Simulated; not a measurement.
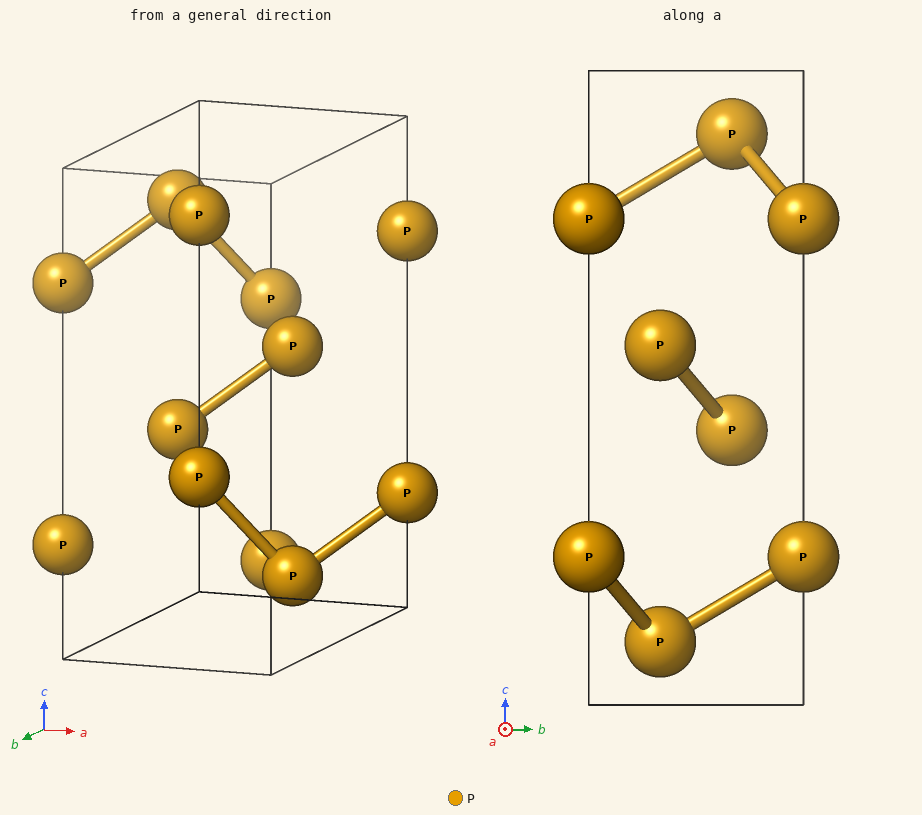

We look at a ball-and-stick model of the crystal from a general direction and along the a axis. The lines enclose the conventional unit cell; boundary atoms appear with their images.

**Determine the atoms per cell.**

6 (phosphorus), counting shared atoms by their share.

**Which Bravais lattice does it have?**

Rhombohedral (trigonal R) lattice; the crystal system is trigonal.

**What space-group symmetry does the structure have?**

R-3m (No. 166), with P on 6c.

**What is the name of this structure type?**

Α-arsenic (A7) type.

**What are the neighbours of P?**

Each P has three P in a trigonal pyramidal arrangement.

**Describe the bonded network.**

The bonds build P layers parallel to (001).

Starting structure: a structure listed in the Materials Project. Earlier steps of the study may have refined or changed the cell and positions. The program was used for an electronic-structure calculation on it.

Time and hardware: the PBEsol single point behind this (2 atoms in its input) took 16 s on one thread (processor not recorded). The program was a development build.
